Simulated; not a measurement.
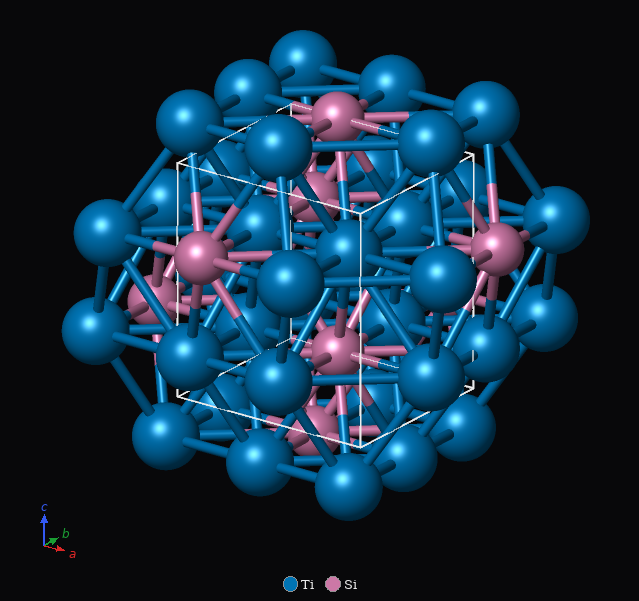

Ball-and-stick drawing of the structure, looking slightly off an axis. Lines trace the edges of the conventional unit cell. Every bond is drawn to its end, so some atoms lie outside the box. Cell: a = 5.58 Å, b = 5.58 Å, c = 4.47 Å, α = 90.00°, β = 90.00°, γ = 120.00°.

Provenance: a structure listed in the Materials Project. Earlier steps of the study, as a rule a relaxation of our own, may have changed the cell and positions, so they can lie some per cent off the listed ones. It was the input of a calculation with the program.

### Characterise what is shown.

It has the composition Ti3Si. The symmetry is that of P6_3/mmc (No. 194), on a primitive hexagonal lattice. It has 8 atoms to the cell (6 Ti, 2 Si). Each Ti atom is coordinated by eight Ti and four Si in a distorted anticuboctahedral arrangement (about 2.7 to 2.9 Å to Ti, 2.7 to 2.8 Å to Si). Si is coordinated by twelve Ti in an anticuboctahedral arrangement at about 2.7 to 2.8 Å. The bonds build a three-dimensional framework.

Method used: DFT PBEsol, scalar-relativistic, plane waves, PAW. It ran with wavefunction cutoff 420 eV, k-grid 6×6×8, Gaussian smearing of 0.1 eV, no spin polarisation.

### Metal or not?

No gap: in this calculation bands cross the Fermi level.

### How charged are the atoms, by the Bader scheme?

Ti +0.58 e; Si -1.73 e.

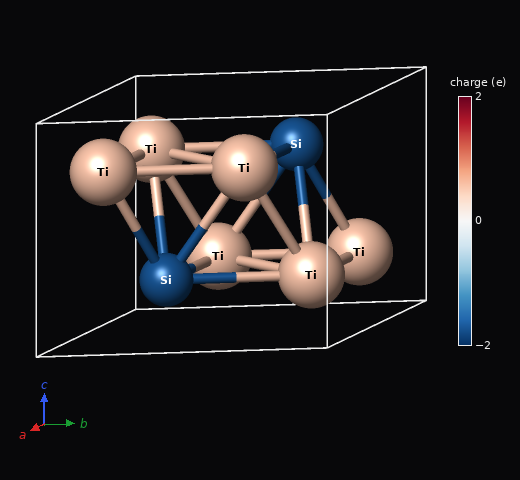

The atoms coloured by those charges. The run's cell of 8 atoms is drawn.

### Is this an equilibrium geometry for the method given?

Yes. All forces vanish to within 0.01 eV/Å. The pressure is 0.0 GPa, close to zero.

The PBEsol single point behind this (8 atoms in its input) took 53 s of wall time on 2 threads of Arm Neoverse V2, with a peak memory of 0.75 GiB. Launch command: `dft run input.yaml --threads 2 --pin off --max-ram 5120MiB --backend cpu --events-out ev --progress --plain --runs-dir out`. The host was shared with other jobs. The program was a development build.
